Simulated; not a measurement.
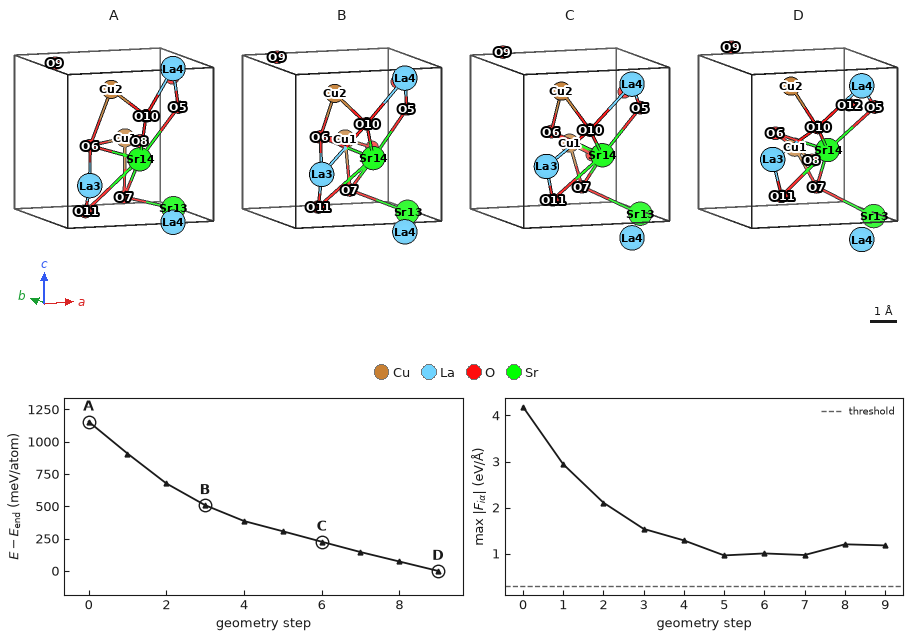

Frames of a relaxation of an amorphous cell of composition SrLaCuO$_{4}$ (coarse preliminary run), marked on the history of the run. A ball-and-stick model of the cell of the calculation, seen slightly off an axis.

Computed with DFT PBE, scalar-relativistic, plane waves, PAW. Settings: plane-wave cutoff 420 eV; k-point mesh 1 × 1 × 1; occupations gaussian; smearing width 0.1 eV; no spin polarisation; atoms relaxed in a fixed cell; force threshold 0.3 eV/Å; at most 10 steps.

Q: What happens along the run?

A: The relaxation stopped without meeting its thresholds, so the last structure isn't shown to be converged. It used up its limit of 10 steps. The largest move is that of La3, 1.25 Å roughly along [−1 −2 3]. Largest moves by element: La 1.25 Å, O 1.22 Å, Sr 0.92 Å, Cu 0.85 Å. The cell doesn't change. Near-neighbour distances that change, for instance: La3–O12 4.165 → 2.218 Å, La3–O6 3.057 → 4.278 Å, La3–Sr13 3.255 → 4.393 Å, La3–O10 3.497 → 2.362 Å. New near contacts form, among them: La3–O10 (3.50 → 2.36 Å), La3–O12 (4.16 → 2.22 Å), La3–O5 (3.55 → 2.56 Å), La3–O6 (another periodic image) (3.69 → 2.61 Å). Near contacts open, among them: La3–O6 (3.06 → 4.28 Å). Bond angles that change, for instance: O11–Sr13–O12 73.9° → 145.0°, La4–O8–Sr14 69.4° → 120.2°, O10–Sr14–O11 135.4° → 84.7°. After 9 geometry steps the energy has fallen by 1156 meV per atom. The largest force component goes from 4.2 to 1.2 eV/Å. From step 0 to 3: La3 moves most (0.51 Å), energy −647 meV per atom. From step 3 to 6: O11 moves most (0.55 Å), energy −283 meV per atom. From step 6 to 9: O atoms move most (0.54 Å), energy −226 meV per atom.

Limits of the set-up: the periodic images lie only 6.0 Å apart, so the values are limited by the cell's size.

The PBE relaxation behind this (14 atoms in its input) lasted 8.2 s of wall time on 8 threads of Arm Neoverse V1, with a peak memory of 0.46 GiB. Launch command: `dft run input.yaml --threads 8 --pin off --max-ram 14336MiB --backend cpu --events-out ev --progress --plain --runs-dir out`. The host was shared, so the time is rough. The program was a development build.
